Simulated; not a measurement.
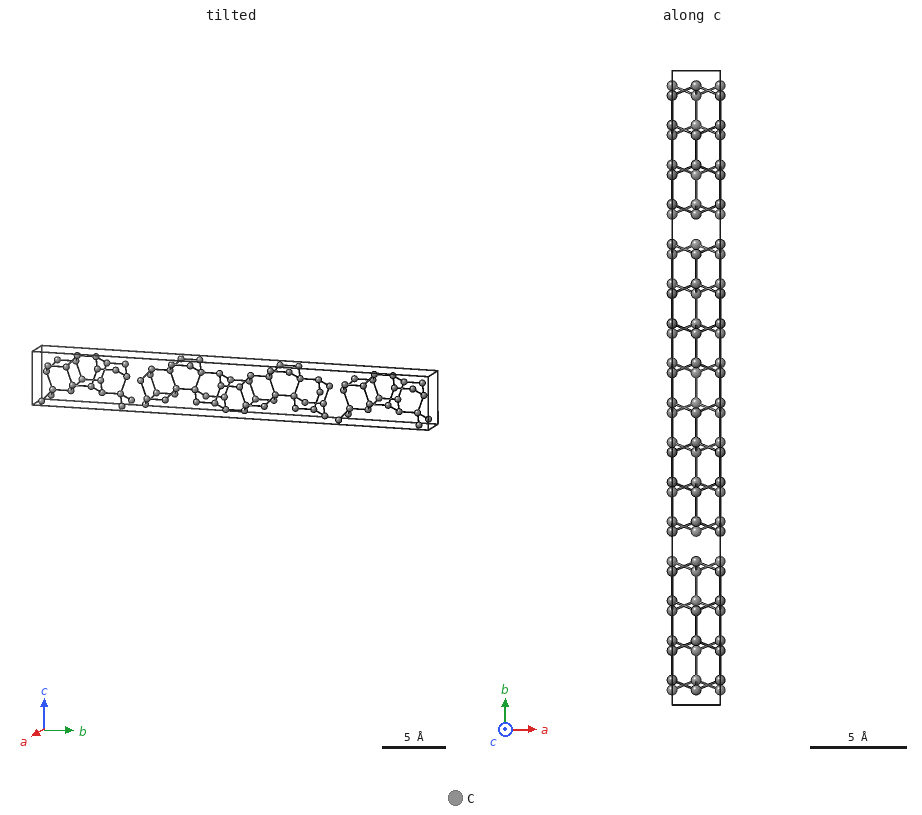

The image is a ball-and-stick drawing of a crystal, viewed slightly off an axis and along the c axis. The edges of the conventional unit cell are marked. Cell: a = 2.510 Å, b = 33.121 Å, c = 4.347 Å, α = 90.00°, β = 90.00°, γ = 90.00°.

The element is carbon. The lattice is face-centred orthorhombic and the space group Fmm2 (No. 42). The cell holds 64 atoms. Counting atoms within bonding range gives coordination numbers of C 3 to 4 (mean 3.9). The contacts within bonding distance build C layers parallel to (010).

It goes back to an entry, possibly a prediction, of the Crystallography Open Database. The cell was then strained or its atoms displaced on purpose. The program was used for an electronic-structure calculation on it.

At this level of theory the run's own cell isn't at rest (forces up to 3.6 eV/Å), so its distances can differ from those at equilibrium, the more so the softer the solid.

The r2SCAN single point behind this (16 atoms in its input) took 22 s of wall time on 2 threads of virtual AMD Turin (Zen 5), with a peak memory of 0.67 GiB. The host was shared, so the time is rough. The program was a development build.
